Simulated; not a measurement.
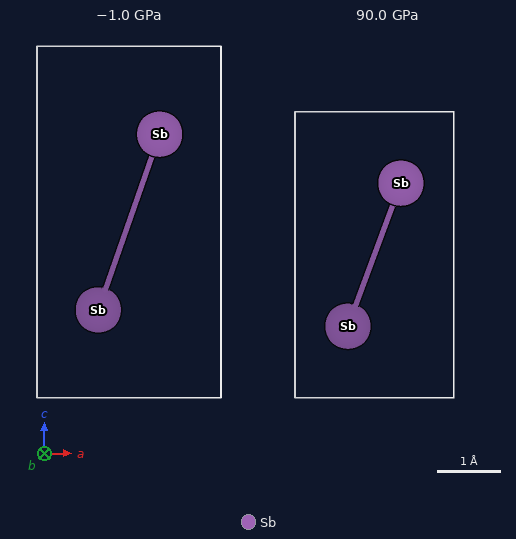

Crystalline Sb (set up in P6_3/mmc), relaxed (cell and atoms) at several target pressures. The picture shows the first and the last member. A ball-and-stick model of the cell of the calculation, seen along the b axis.

Computed with an electronic-structure code: DFT r2SCAN, scalar-relativistic, plane waves, PAW. Settings: plane-wave cutoff 500 eV; k-point mesh 12 × 12 × 8 at −1.0 to 12.0, 18 × 18 × 8 at 25.0 and 50.0, 18 × 18 × 10 at 90.0 GPa; occupations gaussian; smearing width 0.1 eV; no spin polarisation; cell and atoms relaxed; force threshold 0.008 eV/Å.

| pressure (GPa) | volume (Å³/atom) | a (Å) | c (Å) |
| --- | --- | --- | --- |
| −1.0 | 27.537 | 3.376 | 5.581 |
| 0.0 | 27.085 | 3.358 | 5.546 |
| 1.0 | 26.688 | 3.343 | 5.515 |
| 4.0 | ? | ? | ? |
| 12.0 | 23.605 | 3.220 | 5.259 |
| 25.0 | 21.427 | 3.116 | 5.096 |
| 50.0 | 18.962 | 2.994 | 4.886 |
| 90.0 | 16.710 | 2.914 | 4.544 |

> One row is withheld. What does the calculation give there?

Murnaghan's form V = V₀(1 + B′P/B₀)^(−1/B′), with V₀ = 27.085 Å³ from the row at zero pressure, fits the other rows with B₀ = 66.9 GPa and B′ = 3.71 (largest miss 0.032 Å³). At 4.0 GPa it gives 27.085 × (1 + 3.71 × 4.0/66.9)^(−1/3.71) = 25.661 Å³ per atom. The calculation gives 25.643 Å³/atom (a = 3.302 Å, c = 5.430 Å). The estimate is 0.018 Å³/atom too high. From the first member to the last: Sb–Sb 3.404 → 2.827 Å, Sb–Sb 3.376 → 2.914 Å.

The whole series:

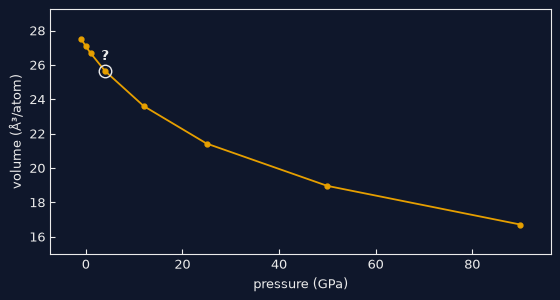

Whether another phase lies lower wasn't checked.

Timing: 8 of the runs behind this (inputs of 2 atoms) needed 8.9 s to 2.7 min of wall time each (median 47 s), on 1 to 2 threads of AMD EPYC 9R45 (Zen 5) or Arm Neoverse V2. Among them: r2SCAN cell relaxation, 8.9 s on 2 threads. Launch command of the longest: `dft run input.yaml --threads 1 --pin off --max-ram 2560MiB --backend cpu --events-out ev --progress --plain --runs-dir out`. The hosts were shared with other jobs. The program was a development build.
